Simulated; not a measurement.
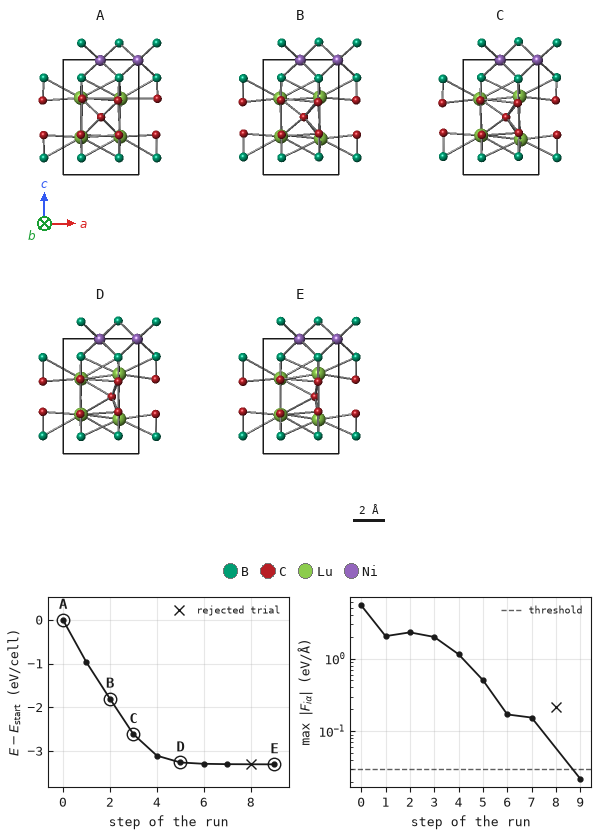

Frames of a relaxation of a defect cell of composition Lu4Ni4B4C5, marked on the history of the run. The picture is a ball-and-stick view of the cell of the calculation (origin shifted), seen along the b axis.

Atoms near the defect were shaken at random by about 0.05 Å in each direction, so part of the fall in energy undoes that.

Theory: DFT PBE, scalar-relativistic, plane waves, PAW. (plane-wave cutoff 420 eV; k-point mesh 4 × 4 × 3; occupations gaussian; smearing width 0.05 eV; mesh shifted by (0.5, 0.5, 0); no spin polarisation; atoms relaxed in a fixed cell; force threshold 0.03 eV/Å; at most 40 steps)

> Describe the path.

A C atom moves most: 0.91 Å along +a. By element the largest moves are C 0.91 Å, Lu 0.39 Å, B 0.17 Å, Ni 0.08 Å. The lattice vectors keep their values. Some distances before and after: Lu–Lu 3.569 → 4.292 Å, C–C 2.113 → 1.393 Å, C–Lu 2.125 → 2.799 Å, C–C 1.976 → 1.393 Å. New bonds form, among them: C–C (1.98 → 1.39 Å), C–C (2.11 → 1.39 Å). Bond angles that change, for instance: Lu–C–Lu 109.0° → 167.1°, Lu–C–Lu 105.7° → 73.0°, Lu–C–Lu 92.1° → 114.6°. Over 8 accepted moves (9 points after the start) the energy falls by 3.306 eV per cell of the calculation. The largest force component goes from 5.4 to 0.022 eV/Å. The line search rejected the trial step at point 8 of the run, counted from 0. Cost: 2.7 min on 8 threads of Arm Neoverse V2, on a shared host, peak memory 1.4 GiB. From step 0 to 2: a Lu atom moves most (0.20 Å), energy −1.805 eV per cell of the calculation. From step 2 to 3: a C atom moves most (0.15 Å), energy −0.812 eV per cell of the calculation. From step 3 to 5: a C atom moves most (0.39 Å), energy −0.646 eV per cell of the calculation. From step 5 to 9: a C atom moves most (0.20 Å), energy −43.0 meV per cell of the calculation.

```json
{"step": "0", "E − E(0), meV/atom": "0.00", "largest force component, eV/Å": "5.4030", "note": ""}
{"step": "1", "E − E(0), meV/atom": "-57.14", "largest force component, eV/Å": "2.0392", "note": ""}
{"step": "2", "E − E(0), meV/atom": "-106.16", "largest force component, eV/Å": "2.2984", "note": ""}
{"step": "3", "E − E(0), meV/atom": "-153.92", "largest force component, eV/Å": "1.9869", "note": ""}
{"step": "4", "E − E(0), meV/atom": "-182.81", "largest force component, eV/Å": "1.1467", "note": ""}
{"step": "5", "E − E(0), meV/atom": "-191.95", "largest force component, eV/Å": "0.5052", "note": ""}
{"step": "6", "E − E(0), meV/atom": "-193.74", "largest force component, eV/Å": "0.1702", "note": ""}
{"step": "7", "E − E(0), meV/atom": "-194.22", "largest force component, eV/Å": "0.1540", "note": ""}
{"step": "8", "E − E(0), meV/atom": "-194.13", "largest force component, eV/Å": "0.2138", "note": "rejected"}
{"step": "9", "E − E(0), meV/atom": "-194.48", "largest force component, eV/Å": "0.0221", "note": ""}
```

Limits of the set-up: the periodic images lie only 4.9 Å apart, so the values are limited by the cell's size; an element that often carries a moment was run without spin polarisation.
